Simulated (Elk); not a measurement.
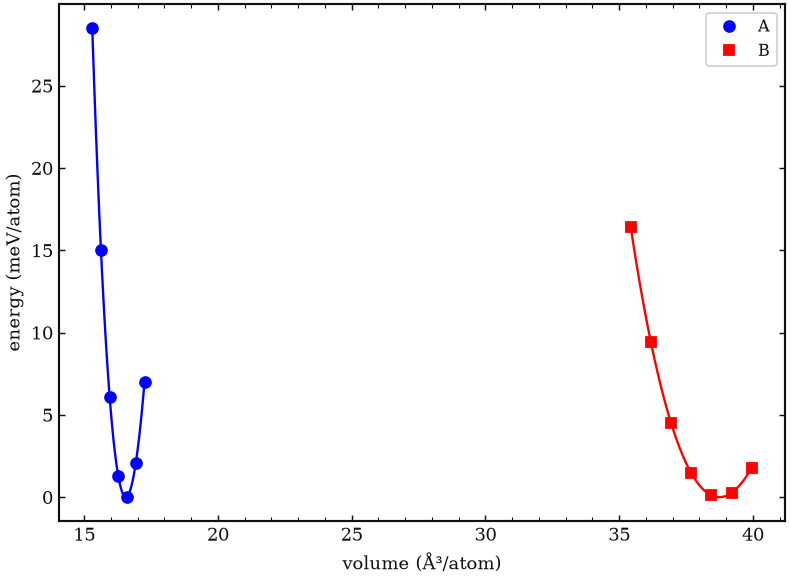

The figure compares two calculations of the energy against volume, each curve from its own zero. The first is for K₂Se, space group Fm-3m (No. 225).

The cell holds 3 atoms.

Calculation (Elk 11.2.3 (patched build)): all-electron LAPW DFT, no spin polarisation; energies at scaled volumes of the given cell, shape and fractions fixed, counted from the fit's minimum, third-order Birch-Murnaghan fit. Level: PBE.

```csv
setting,value
k mesh,6×6×6
occupations,Fermi–Dirac
smearing width,0.05 eV
potentials,APW+lo converged
program settings,rgkmax 10
```

In the second, K is replaced by Cu on all its sites, which gives Cu₂Se in the same structure. The second calculation uses k mesh 8×8×8.

### Which of A and B is the second calculation, and what did the change do?

A. The equilibrium volume falls from 38.74 to 16.55 Å³/atom (−57 %) and the bulk modulus rises from 15.9 to 82.2 GPa (+417 %).

V0 and the bulk modulus come from third-order Birch–Murnaghan fits.

Time and hardware: of two timed runs behind this (PBE equation of state; inputs of 3 atoms), the shorter took 6.1 min of wall time and the longer 8.2 min, on 4 threads of Arm Neoverse V2. Launch command: `OMP_NUM_THREADS=4 elk`. The hosts were shared with other jobs.
